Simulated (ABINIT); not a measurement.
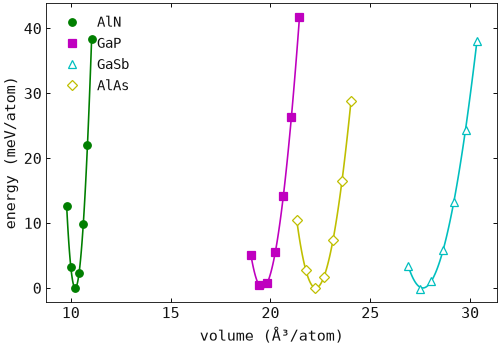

The picture above shows the energy against volume, with one curve for each compound, for AlAs, AlN, GaP and GaSb (all in space group F-43m (No. 216)).

Computed with ABINIT 10.8.3: plane-wave DFT, no spin polarisation; energies at scaled volumes of the given cell, shape and fractions fixed, counted from the fit's minimum, third-order Birch-Murnaghan fit. Level: LDA.

occupations Fermi–Dirac; smearing width 0.05 eV; potentials JTH PAW LDA v2.0.

Settings that differ: AlN: wave cutoff 680 eV, k mesh 10×10×10; GaP: wave cutoff 408 eV, k mesh 8×8×8; GaSb: wave cutoff 327 eV, k mesh 8×8×8; AlAs: wave cutoff 408 eV, k mesh 8×8×8.

Tabulate the plotted points.

AlN:
| volume (Å³/atom) | energy (meV/atom) |
| --- | --- |
| 9.79 | 12.67 |
| 10.00 | 3.24 |
| 10.21 | 0.05 |
| 10.42 | 2.34 |
| 10.63 | 9.86 |
| 10.83 | 21.98 |
| 11.04 | 38.29 |

GaP:
| volume (Å³/atom) | energy (meV/atom) |
| --- | --- |
| 19.03 | 5.04 |
| 19.43 | 0.40 |
| 19.84 | 0.77 |
| 20.24 | 5.51 |
| 20.65 | 14.13 |
| 21.05 | 26.37 |
| 21.45 | 41.75 |

GaSb:
| volume (Å³/atom) | energy (meV/atom) |
| --- | --- |
| 26.91 | 3.41 |
| 27.48 | −0.11 |
| 28.05 | 1.14 |
| 28.62 | 5.83 |
| 29.20 | 13.26 |
| 29.77 | 24.36 |
| 30.34 | 38.09 |

AlAs:
| volume (Å³/atom) | energy (meV/atom) |
| --- | --- |
| 21.31 | 10.50 |
| 21.77 | 2.79 |
| 22.22 | 0.03 |
| 22.67 | 1.68 |
| 23.13 | 7.32 |
| 23.58 | 16.48 |
| 24.04 | 28.81 |

Note: pressures at fixed basis lie under the slope of the energies; the cutoff is too low for a sound stress, which is left out (AlN, GaP, GaSb).

Run times: 4 timed runs behind this (LDA equation of state; inputs of 2 atoms) took 52 to 80 s of wall time each, on one thread of Arm Neoverse V1. Launch command: `abinit run.abi > log 2>&1`. The hosts were shared with other jobs, which can slow a run.
